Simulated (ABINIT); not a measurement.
## Geometry relaxation, with input and output: LuSb (part 3 of 3)

Continued. System: LuSb (2 atoms in the cell). Method: Kohn-Sham DFT of a periodic cell, LDA, JTH PAW LDA v2.0, no spin polarisation (ABINIT 10.8.3); cutoff 625.86 eV, 6×6×6 k-mesh, fermi-dirac of 0.05 eV. The structure derives from a Materials Project entry.

Geometry of the input (Å; fractional positions):
```
0.0000  3.0393  3.0393
3.0393  0.0000  3.0393
3.0393  3.0393  0.0000
Lu 0.0000  0.0000  0.0000
Sb 0.5000  0.5000  0.5000
```

Log, continued:
```
 Cartesian coordinates (xcart) [bohr]
  0.00000000000000E+00  0.00000000000000E+00  0.00000000000000E+00
  5.60098435096254E+00  5.60098435096254E+00  5.60098435096254E+00
 Reduced coordinates (xred)
  0.00000000000000E+00  0.00000000000000E+00  0.00000000000000E+00
  5.00000000000000E-01  5.00000000000000E-01  5.00000000000000E-01
 Cartesian forces (fcart) [Ha/bohr]; max,rms= 0.00000E+00 0.00000E+00 (free atoms)
 -0.00000000000000E+00 -0.00000000000000E+00 -0.00000000000000E+00
 -0.00000000000000E+00 -0.00000000000000E+00 -0.00000000000000E+00
 Gradient of E wrt nuclear positions in reduced coordinates (gred)
  0.00000000000000E+00  0.00000000000000E+00  0.00000000000000E+00
  0.00000000000000E+00  0.00000000000000E+00  0.00000000000000E+00
 Scale of Primitive Cell (acell) [bohr]
  7.92098803177070E+00  7.92098803177070E+00  7.92098803177070E+00
 Real space primitive translations (rprimd) [bohr]
  0.00000000000000E+00  5.60098435096254E+00  5.60098435096254E+00
  5.60098435096254E+00  0.00000000000000E+00  5.60098435096254E+00
  5.60098435096254E+00  5.60098435096254E+00  0.00000000000000E+00
 Unitary Cell Volume (ucvol) [Bohr^3]=  3.51417248035633E+02
 Angles (23,13,12)= [degrees]
  6.00000000000000E+01  6.00000000000000E+01  6.00000000000000E+01
 Lengths [Bohr]
  7.92098803177070E+00  7.92098803177070E+00  7.92098803177070E+00
 Stress tensor in cartesian coordinates (strten) [Ha/bohr^3]
  8.21443186770077E-07  0.00000000000000E+00  0.00000000000000E+00
  0.00000000000000E+00  8.21443186770077E-07  0.00000000000000E+00
  0.00000000000000E+00  0.00000000000000E+00  8.21443186756199E-07
 Total energy (etotal) [Ha]= -3.60996459074763E+02

 Difference of energy with previous step (new-old):
           Absolute (Ha)=-1.32440E-05
           Relative     =-3.66872E-08

--- Iteration: ( 5/50) Internal Cycle: (1/1)
--------------------------------------------------------------------------------

---SELF-CONSISTENT-FIELD CONVERGENCE--------------------------------------------

--- !BeginCycle
iteration_state: {dtset: 1, itime: 5, icycle: 1, }
solver: {iscf: 17, nstep: 80, nline: 4, wfoptalg: 10, }
tolerances: {tolvrs: 1.00E-10, }
...

     iter   Etot(hartree)      deltaE(h)  residm     nres2
 ETOT  1  -360.99646597034    -3.610E+02 9.488E-06 1.807E-03
 ETOT  2  -360.99646171280     4.258E-06 6.351E-07 3.957E-04
 ETOT  3  -360.99646020915     1.504E-06 3.085E-05 1.827E-04
 ETOT  4  -360.99645912145     1.088E-06 9.511E-06 2.350E-05
 ETOT  5  -360.99645916552    -4.407E-08 1.401E-07 1.305E-05
 ETOT  6  -360.99645913996     2.556E-08 6.354E-08 5.516E-06
 ETOT  7  -360.99645912133     1.863E-08 7.753E-08 1.496E-07
 ETOT  8  -360.99645912281    -1.477E-09 1.146E-08 3.450E-08
 ETOT  9  -360.99645912326    -4.582E-10 2.000E-09 4.762E-08
 ETOT 10  -360.99645912321     5.673E-11 1.060E-09 3.422E-08
 ETOT 11  -360.99645912316     4.786E-11 4.522E-10 2.091E-08
 ETOT 12  -360.99645912313     2.916E-11 5.592E-10 1.349E-08
 ETOT 13  -360.99645912308     5.070E-11 1.967E-10 2.127E-09
 ETOT 14  -360.99645912307     7.731E-12 3.195E-10 9.802E-10
 ETOT 15  -360.99645912306     7.560E-12 9.359E-11 2.395E-10
 ETOT 16  -360.99645912307    -2.444E-12 3.016E-10 1.588E-10
 ETOT 17  -360.99645912307    -1.023E-12 9.374E-11 3.725E-12

 At SCF step   17       nres2   =  3.73E-12 < tolvrs=  1.00E-10 =>converged.

 Cartesian components of stress tensor (hartree/bohr^3)
  sigma(1 1)= -7.66575227E-09  sigma(3 2)=  0.00000000E+00
  sigma(2 2)= -7.66575228E-09  sigma(3 1)=  0.00000000E+00
  sigma(3 3)= -7.66575229E-09  sigma(2 1)=  0.00000000E+00

--- !ResultsGS
iteration_state: {dtset: 1, itime: 5, icycle: 1, }
comment   : Summary of ground state results
lattice_vectors:
- [  0.0000000,   5.6003537,   5.6003537, ]
- [  5.6003537,   0.0000000,   5.6003537, ]
- [  5.6003537,   5.6003537,   0.0000000, ]
lattice_lengths: [   7.92010,    7.92010,    7.92010, ]
lattice_angles: [ 60.000,  60.000,  60.000, ] # degrees, (23, 13, 12)
lattice_volume:   3.5129856E+02
convergence: {deltae: -1.023E-12, res2:  3.725E-12, residm:  9.374E-11, diffor: null, }
etotal    :  -3.60996459E+02
entropy   :   0.00000000E+00
fermie    :   2.61543411E-01
cartesian_stress_tensor: # hartree/bohr^3
- [ -7.66575227E-09,   0.00000000E+00,   0.00000000E+00, ]
- [  0.00000000E+00,  -7.66575228E-09,   0.00000000E+00, ]
- [  0.00000000E+00,   0.00000000E+00,  -7.66575229E-09, ]
pressure_GPa:   2.2553E-04
xred      :
- [  0.0000E+00,   0.0000E+00,   0.0000E+00, Lu]
- [  5.0000E-01,   5.0000E-01,   5.0000E-01, Sb]
cartesian_forces: # hartree/bohr
- [ -0.00000000E+00,  -0.00000000E+00,  -0.00000000E+00, ]
- [ -0.00000000E+00,  -0.00000000E+00,  -0.00000000E+00, ]
force_length_stats: {min:   0.00000000E+00, max:   0.00000000E+00, mean:   0.00000000E+00, }
...

 Integrated electronic density in atomic spheres:
 ------------------------------------------------
 Atom  Sphere_radius  Integrated_density
    1        2.50723         22.72855965
    2        2.40089         12.69200931

---OUTPUT-----------------------------------------------------------------------

 Cartesian coordinates (xcart) [bohr]
  0.00000000000000E+00  0.00000000000000E+00  0.00000000000000E+00
  5.60035370495040E+00  5.60035370495040E+00  5.60035370495040E+00
 Reduced coordinates (xred)
  0.00000000000000E+00  0.00000000000000E+00  0.00000000000000E+00
  5.00000000000000E-01  5.00000000000000E-01  5.00000000000000E-01
 Cartesian forces (fcart) [Ha/bohr]; max,rms= 0.00000E+00 0.00000E+00 (free atoms)
 -0.00000000000000E+00 -0.00000000000000E+00 -0.00000000000000E+00
 -0.00000000000000E+00 -0.00000000000000E+00 -0.00000000000000E+00
 Gradient of E wrt nuclear positions in reduced coordinates (gred)
  0.00000000000000E+00  0.00000000000000E+00  0.00000000000000E+00
  0.00000000000000E+00  0.00000000000000E+00  0.00000000000000E+00
 Scale of Primitive Cell (acell) [bohr]
  7.92009616362727E+00  7.92009616362727E+00  7.92009616362727E+00
 Real space primitive translations (rprimd) [bohr]
  0.00000000000000E+00  5.60035370495040E+00  5.60035370495040E+00
  5.60035370495040E+00  0.00000000000000E+00  5.60035370495040E+00
  5.60035370495040E+00  5.60035370495040E+00  0.00000000000000E+00
 Unitary Cell Volume (ucvol) [Bohr^3]=  3.51298557327158E+02
 Angles (23,13,12)= [degrees]
  6.00000000000000E+01  6.00000000000000E+01  6.00000000000000E+01
 Lengths [Bohr]
  7.92009616362727E+00  7.92009616362727E+00  7.92009616362727E+00
 Stress tensor in cartesian coordinates (strten) [Ha/bohr^3]
 -7.66575226907040E-09  0.00000000000000E+00  0.00000000000000E+00
  0.00000000000000E+00 -7.66575227600930E-09  0.00000000000000E+00
  0.00000000000000E+00  0.00000000000000E+00 -7.66575228988708E-09
 Total energy (etotal) [Ha]= -3.60996459123068E+02

 Difference of energy with previous step (new-old):
           Absolute (Ha)=-4.83050E-08
           Relative     =-1.33810E-10

 At Broyd/MD step   5, gradients are converged :
  max grad (force/stress) = 7.6658E-07 < tolmxf= 2.0000E-05 ha/bohr (free atoms)

================================================================================

 ----iterations are completed or convergence reached----

 Mean square residual over all n,k,spin=   31.350E-14; max=  93.737E-12
 reduced coordinates (array xred) for    2 atoms
       0.000000000000      0.000000000000      0.000000000000
       0.500000000000      0.500000000000      0.500000000000
 rms dE/dt=  0.0000E+00; max dE/dt=  0.0000E+00; dE/dt below (all hartree)
    1       0.000000000000      0.000000000000      0.000000000000
    2       0.000000000000      0.000000000000      0.000000000000

 cartesian coordinates (angstrom) at end:
    1      0.00000000000000     0.00000000000000     0.00000000000000
    2      2.96357955164541     2.96357955164541     2.96357955164541

 cartesian forces (hartree/bohr) at end:
    1     -0.00000000000000    -0.00000000000000    -0.00000000000000
    2     -0.00000000000000    -0.00000000000000    -0.00000000000000
 frms,max,avg= 0.0000000E+00 0.0000000E+00   0.000E+00  0.000E+00  0.000E+00 h/b

 cartesian forces (eV/Angstrom) at end:
    1     -0.00000000000000    -0.00000000000000    -0.00000000000000
    2     -0.00000000000000    -0.00000000000000    -0.00000000000000
 frms,max,avg= 0.0000000E+00 0.0000000E+00   0.000E+00  0.000E+00  0.000E+00 e/A
 length scales=  7.920096163627  7.920096163627  7.920096163627 bohr
              =  4.191134395109  4.191134395109  4.191134395109 angstroms
 Fermi (or HOMO) energy (hartree) =   0.26154   Average Vxc (hartree)=  -0.37678
 Eigenvalues (hartree) for nkpt=  16  k points:
 kpt#   1, nband= 24, wtk=  0.00463, kpt=  0.0000  0.0000  0.0000 (reduced coord)
  -1.80206   -0.76202   -0.76202   -0.76056   -0.76056   -0.76056   -0.72404   -0.72404
  -0.72404   -0.12714    0.08029    0.08029    0.08029    0.08107    0.08233    0.08233
   0.08233    0.30960    0.30960    0.30960    0.31149    0.31149    0.31149    0.34301
      occupation numbers for kpt#   1
   2.00000    2.00000    2.00000    2.00000    2.00000    2.00000    2.00000    2.00000
   2.00000    2.00000    2.00000    2.00000    2.00000    2.00000    2.00000    2.00000
   2.00000    0.00000    0.00000    0.00000    0.00000    0.00000    0.00000    0.00000
 prteigrs : prtvol=0 or 1, do not print more k-points.

--- !EnergyTerms
iteration_state     : {dtset: 1, itime: 5, icycle: 1, }
comment             : Components of total free energy in Hartree
kinetic             :  1.85408701620821E+01
hartree             :  9.18178245980381E+01
xc                  : -8.00034457678048E+00
Ewald energy        : -2.10452440819275E+02
psp_core            :  1.11161823340953E+01
local_psp           : -2.36225862642924E+02
PAW spherical_terms : -2.77924898149030E+01
internal            : -3.60996260759667E+02
'-kT*entropy'       : -1.98748632451590E-04
total_energy        : -3.60996459508300E+02
total_energy_eV     : -9.82321409311199E+03
...

--- !EnergyTermsDC
iteration_state     : {dtset: 1, itime: 5, icycle: 1, }
comment             : '"Double-counting" decomposition of free energy'
band_energy         : -1.34755876728163E+01
Ewald energy        : -2.10452440819275E+02
psp_core            :  1.11161823340953E+01
xc_dc               : -8.97511958195707E+01
PAW spherical_terms : -5.84332183968688E+01
internal            : -3.60996260374435E+02
'-kT*entropy'       : -1.98748632451590E-04
total_energy_dc     : -3.60996459123068E+02
total_energy_dc_eV  : -9.82321408262929E+03
...

--- !EnergyTermsWithPAWCore
iteration_state     : {dtset: 1, itime: 5, icycle: 1, }
comment             : 'Components of total free energy, including PAW core contributions'
Total energy        : -2.10309333077966E+04
Total energy DC     : -2.10309333074114E+04
Total energy (eV)   : -5.72280849351921E+05
Total energy DC (eV): -5.72280849341438E+05
...

 Cartesian components of stress tensor (hartree/bohr^3)
  sigma(1 1)= -7.66575227E-09  sigma(3 2)=  0.00000000E+00
  sigma(2 2)= -7.66575228E-09  sigma(3 1)=  0.00000000E+00
  sigma(3 3)= -7.66575229E-09  sigma(2 1)=  0.00000000E+00

-Cartesian components of stress tensor (GPa)         [Pressure=  2.2553E-04 GPa]
- sigma(1 1)= -2.25534218E-04  sigma(3 2)=  0.00000000E+00
- sigma(2 2)= -2.25534218E-04  sigma(3 1)=  0.00000000E+00
- sigma(3 3)= -2.25534219E-04  sigma(2 1)=  0.00000000E+00

== END DATASET(S) ==============================================================
================================================================================

 -outvars: echo values of variables after computation  --------
            acell      7.9200961636E+00  7.9200961636E+00  7.9200961636E+00 Bohr
           etotal     -3.6099645912E+02
            fcart     -0.0000000000E+00 -0.0000000000E+00 -0.0000000000E+00
                      -0.0000000000E+00 -0.0000000000E+00 -0.0000000000E+00
            rprim      0.0000000000E+00  7.0710678119E-01  7.0710678119E-01
                       7.0710678119E-01  0.0000000000E+00  7.0710678119E-01
                       7.0710678119E-01  7.0710678119E-01  0.0000000000E+00
           strten     -7.6657522691E-09 -7.6657522760E-09 -7.6657522899E-09
                       0.0000000000E+00  0.0000000000E+00  0.0000000000E+00
           xangst      0.0000000000E+00  0.0000000000E+00  0.0000000000E+00
                       2.9635795516E+00  2.9635795516E+00  2.9635795516E+00
             xred      0.0000000000E+00  0.0000000000E+00  0.0000000000E+00
                       5.0000000000E-01  5.0000000000E-01  5.0000000000E-01
 Calculation completed.
```

Trajectory as extended XYZ (Å, eV, eV/Å), 5 frames, from step=0 to step=4:
```
2
Lattice="0.0000 3.0393 3.0393 3.0393 0.0000 3.0393 3.0393 3.0393 0.0000" Properties=species:S:1:pos:R:3:forces:R:3 step=0 energy=-9823.14983
Lu    0.0000    0.0000    0.0000    0.0000   0.0000   0.0000
Sb    3.0393    3.0393    3.0393    0.0000   0.0000   0.0000
2
Lattice="0.0000 3.0248 3.0248 3.0248 0.0000 3.0248 3.0248 3.0248 0.0000" Properties=species:S:1:pos:R:3:forces:R:3 step=1 energy=-9823.17141
Lu    0.0000    0.0000    0.0000    0.0000   0.0000   0.0000
Sb    3.0248    3.0248    3.0248    0.0000   0.0000   0.0000
2
Lattice="0.0000 2.9581 2.9581 2.9581 0.0000 2.9581 2.9581 2.9581 0.0000" Properties=species:S:1:pos:R:3:forces:R:3 step=2 energy=-9823.21372
Lu    0.0000    0.0000    0.0000    0.0000   0.0000   0.0000
Sb    2.9581    2.9581    2.9581    0.0000   0.0000   0.0000
2
Lattice="0.0000 2.9639 2.9639 2.9639 0.0000 2.9639 2.9639 2.9639 0.0000" Properties=species:S:1:pos:R:3:forces:R:3 step=3 energy=-9823.21408
Lu    0.0000    0.0000    0.0000    0.0000   0.0000   0.0000
Sb    2.9639    2.9639    2.9639    0.0000   0.0000   0.0000
2
Lattice="0.0000 2.9636 2.9636 2.9636 0.0000 2.9636 2.9636 2.9636 0.0000" Properties=species:S:1:pos:R:3:forces:R:3 step=4 energy=-9823.21408
Lu    0.0000    0.0000    0.0000    0.0000   0.0000   0.0000
Sb    2.9636    2.9636    2.9636    0.0000   0.0000   0.0000
```

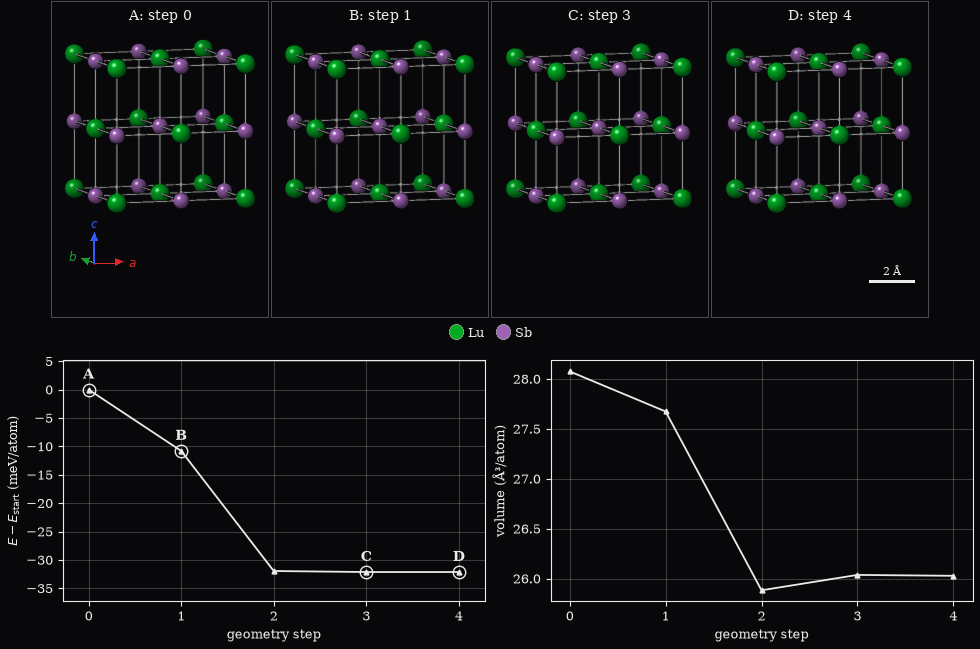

*Frames of the relaxation (ball-and-stick view of the cell 4 times as large as that of the calculation, set on its symmetry axes, seen slightly off an axis) above the curves, on which the letters mark them (steps are counted from 0).*

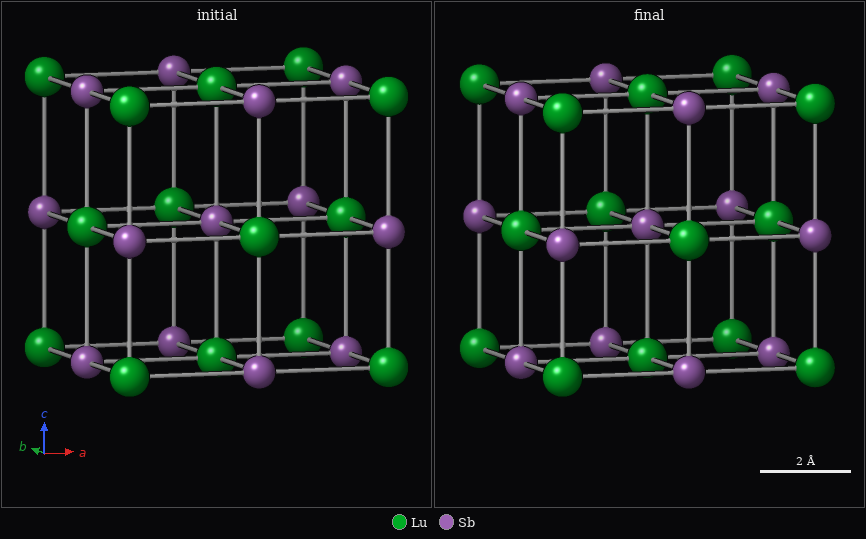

*Before (left) and after (right) the relaxation, at one scale (ball-and-stick view of the cell 4 times as large as that of the calculation, set on its symmetry axes, seen slightly off an axis).*

The atoms keep their places relative to the cell (all moves are under 0.005 Å). Cell: a = b = c 6.079 → 5.927 Å (−2.5 %). Volume −7.3 %. Distances before and after: Lu1–Sb2 3.039 → 2.964 Å. The space group stays Fm-3m (No. 225). The energy falls by 32.1 meV per atom in 4 geometry steps. All forces vanish by symmetry, so only the cell relaxes. (Atoms are counted from 1 in the order of the input.)

Time and hardware: the LDA cell relaxation behind this (2 atoms in its input) needed 55 s of wall time on 4 MPI ranks of AMD EPYC 9R45 (Zen 5). The command was `mpirun --bind-to none -np 4 abinit run.abi > log 2>&1`. The host was shared, so the time is rough.
